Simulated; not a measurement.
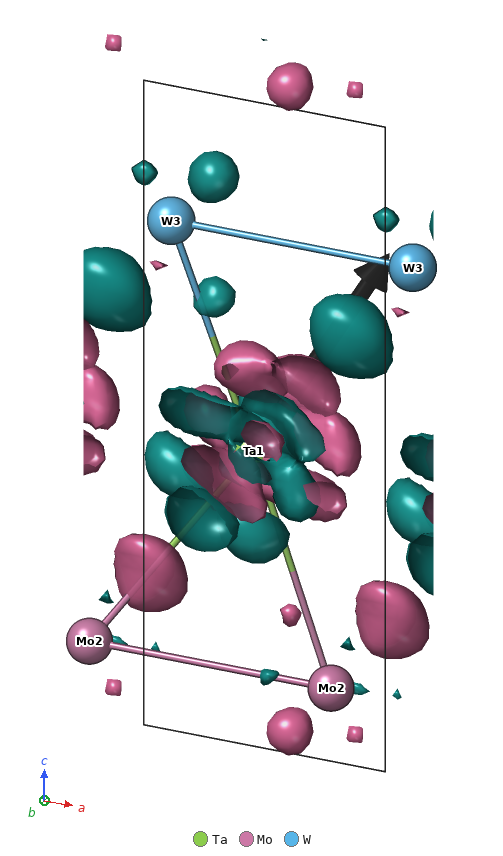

TaMoW. Ta1 was moved by 0.05 Å roughly along [1 0 1] in the axes of the cell drawn (arrow, not to scale). Change of the density less the rigid motion of the neutral atom's own density: teal surfaces at +0.005 and pink ones at −0.005 e/Å³, in the cell of the calculation (origin moved) seen along the b axis.

Space group Fmm2; the calculation finds a residual pressure of about −11 GPa at this fixed cell. The cell comes from a database of computed structures, not from a measurement.

Computed with DFT LDA, scalar-relativistic, plane waves, PAW.

Core electrons are frozen (PAW), so the fields are smoothed inside the atomic spheres.

The calculation's input:

```
crystal:
  lattice:
    - [1.60194805, 2.28605429, 0.0]
    - [1.60194805, -2.28605429, 0.0]
    - [-1.60194805, 0.0, -6.74685179]
  atoms:
    - { symbol: Ta, position: [0.6771416351, 0.6692629973, 0.3393215546] }
    - { symbol: Mo, position: [0.99759927, 0.99759927, 0.99519854] }
    - { symbol: W, position: [0.33609378, 0.33609378, 0.67218756] }
basis:
  ecutwfc: 420
  fft_grid_basis: typed
kpoints:
  mp_grid: { grid: [14, 14, 14] }
hamiltonian:
  xc: lda
  pseudopotentials: { kind: paw }
scf:
  occupations: { method: gaussian, width: 0.05 }
output:
  forces: true
  stress: true
  eigenvalues: true
  bader: true
  write_density: true
  volumetric_format: npy
```

Launched as:

```sh
dft run input.yaml --threads 1 --pin off --max-ram 2560MiB --backend cpu --events-out ev --progress --plain --runs-dir out
```

The picture shows the cell of the calculation (origin moved) (a = 2.79 Å, b = 2.79 Å, c = 6.93 Å, α = 97.62°, β = 97.62°, γ = 109.96°).

How do the electrons respond beyond following the atom?

About 0.05 e is rearranged in the cell. Outside the cores the largest gain lies at the edge of the masked core of Ta, and the largest loss lies there too, on other sides.

How much does the computed force on the atom change?

The force on it changes by 0.55 eV/Å along the move, against it: a stiffness of about 11 eV/Å² for this sublattice shift.

Time and hardware: of two timed runs behind this (inputs of 3 atoms), the shorter took 2.4 min of wall time and the longer 4.6 min, on one thread of Arm Neoverse N1. The hosts were shared, so the times are rough. The program was a development build.
